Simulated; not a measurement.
Structure data:

```xyz
6
Lattice="3.1857 0.0000 0.0000 -1.5928 2.7589 0.0000 0.0000 0.0000 12.1011" Properties=species:S:1:pos:R:3 pbc="T T T"
W     0.0000    1.8393    9.0758
W     1.5928    0.9196    3.0253
S     0.0000    1.8393    1.4618
S     1.5928    0.9196    7.5124
S     0.0000    1.8393    4.5888
S     1.5928    0.9196   10.6393
```

**Give a crystallographic description of this input.**

The structure is one of WS2. The symmetry is that of P6_3/mmc (No. 194), on a primitive hexagonal lattice. The structure is of the kind named 2H molybdenite (MoS₂) type. The cell has 6 atoms, namely 2 W, 4 S. About every W there are six S in a trigonal prismatic arrangement at 2.41 Å. About every S there are three W in a trigonal pyramidal arrangement at 2.41 Å. Some metal-metal contacts may not be counted. The contacts within bonding distance build WS2 layers parallel to (001).

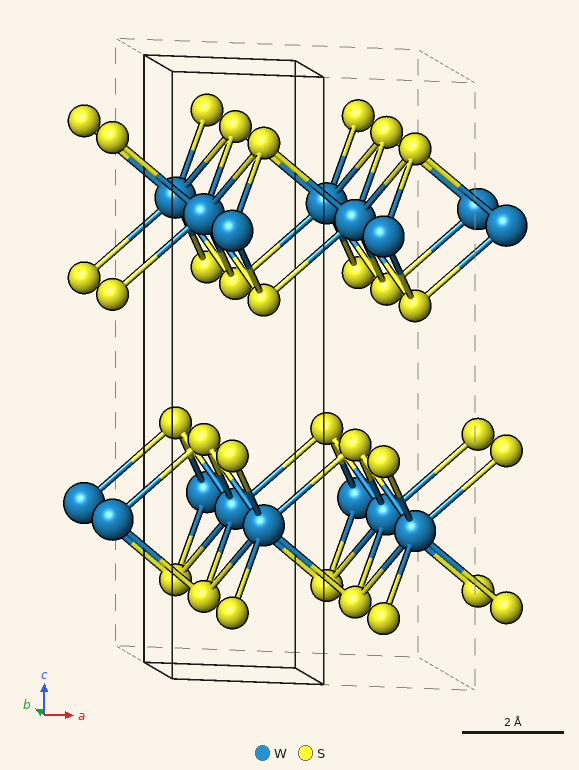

The figure gives a ball-and-stick picture of the atoms, viewed slightly off an axis. Solid lines give the conventional unit cell, repeated here 2×2×1 times. Every bond is drawn to its end, so some atoms lie outside the box.

The structure was taken from a structure listed in the Materials Project. It was relaxed with DFT PBE+D3(BJ), scalar-relativistic, plane waves, PAW under a constraint or pressure on the cell, so some stress remains.

Timing: the PBE+D3(BJ) cell relaxation behind this (6 atoms in its input) took 37 s of wall time on one thread of Intel Xeon 6975P-C (Granite Rapids), with a peak memory of 0.55 GiB. Launch command: `dft run input.yaml --threads 1 --pin off --max-ram 2560MiB --backend cpu --events-out ev --progress --plain --runs-dir out`. The host was shared with other jobs. The program was a development build.
